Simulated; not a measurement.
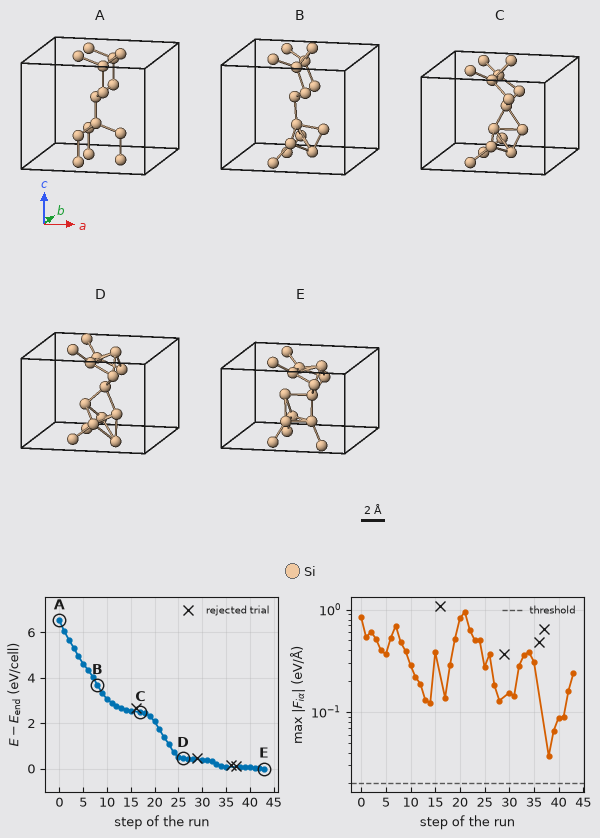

Frames of a relaxation of a wire of composition Si, marked on the history of the run. The picture is a ball-and-stick view of the cell of the calculation, with the vacuum cut short, seen slightly off an axis.

Case: wire along [1 1 1], 12 atoms a period.

All numbers below come from an electronic-structure code, DFT PBE, scalar-relativistic, plane waves, PAW. Settings: plane-wave cutoff 420 eV; k-point mesh 1 × 1 × 4; occupations gaussian; smearing width 0.05 eV; collinear spin; cell relaxed at fixed a, b, alpha, beta, gamma; force threshold 0.02 eV/Å; at most 45 steps.

> Describe the path.

The relaxation stopped without meeting its thresholds, so the last structure isn't shown to be converged. The energy falls by 6.527 eV per cell of the calculation in 39 accepted moves (43 points after the start). Largest force component: 0.84 eV/Å at the start, 0.24 eV/Å at the end. The line search rejected the trial steps at points 16, 29, 36, 37 of the run, counted from 0. The largest move relative to the centre of the atoms is that of a Si atom, 1.77 Å. Along the periodic axis the drawn cell goes c 9.474 → 7.118 Å (−24.9 %). Among the contacts that change: Si–Si 5.960 → 2.671 Å, Si–Si 4.535 → 2.780 Å, Si–Si 3.868 → 2.342 Å, Si–Si 3.868 → 2.374 Å. New near contacts form, among them: Si–Si (3.87 → 2.34 Å). Near contacts open, among them: Si–Si (2.37 → 3.33 Å). Bond angles that change, for instance: Si–Si–Si 109.5° → 55.5°, Si–Si–Si 109.5° → 57.8°, Si–Si–Si 109.5° → 148.3°. The program noted that the starting moments weren't kept. From step 0 to 8: Si atoms move most (1.26 Å), energy −2.851 eV per cell of the calculation. From step 8 to 17: a Si atom moves most (1.07 Å), energy −1.192 eV per cell of the calculation. From step 17 to 26: a Si atom moves most (0.96 Å), energy −2.020 eV per cell of the calculation. From step 26 to 43: a Si atom moves most (1.20 Å), energy −0.464 eV per cell of the calculation.

| step | E − E(0), meV/atom | largest force component, eV/Å | note |
| --- | --- | --- | --- |
| 0 | 0.00 | 0.8373 |  |
| 1 | -38.46 | 0.5346 |  |
| 2 | -70.96 | 0.6096 |  |
| 3 | -99.71 | 0.5151 |  |
| 4 | -131.56 | 0.4001 |  |
| 5 | -159.01 | 0.3662 |  |
| 6 | -181.17 | 0.5302 |  |
| 7 | -205.89 | 0.6973 |  |
| 8 | -237.58 | 0.4809 |  |
| 9 | -266.00 | 0.3919 |  |
| 10 | -288.94 | 0.2853 |  |
| 12 | -312.26 | 0.1877 |  |
| 13 | -319.61 | 0.1303 |  |
| 15 | -331.63 | 0.3839 |  |
| 17 | -336.87 | 0.1373 |  |
| 19 | -350.63 | 0.5194 |  |
| 20 | -370.33 | 0.8209 |  |
| 22 | -429.48 | 0.6330 |  |
| 24 | -484.62 | 0.5016 |  |
| 26 | -505.18 | 0.3671 |  |
| 27 | -507.43 | 0.1813 |  |
| 29 | -506.23 | 0.3654 | rejected |
| 31 | -513.45 | 0.1441 |  |
| 33 | -525.26 | 0.3619 |  |
| 34 | -533.82 | 0.3839 |  |
| 36 | -530.55 | 0.4828 | rejected |
| 38 | -538.98 | 0.0371 |  |
| 40 | -539.67 | 0.0879 |  |
| 41 | -540.89 | 0.0885 |  |
| 43 | -543.88 | 0.2383 |  |

Timing: a run of the PBE cell relaxation behind this (12 atoms in its input) lasted 6.8 min of wall time on 4 threads of Intel Xeon 6975P-C (Granite Rapids), with a peak memory of 1.9 GiB. Command: `dft run input.yaml --threads 4 --pin off --max-ram 12288MiB --backend cpu --events-out ev --progress --plain --runs-dir out`. The host was shared with other jobs. The program was a development build.
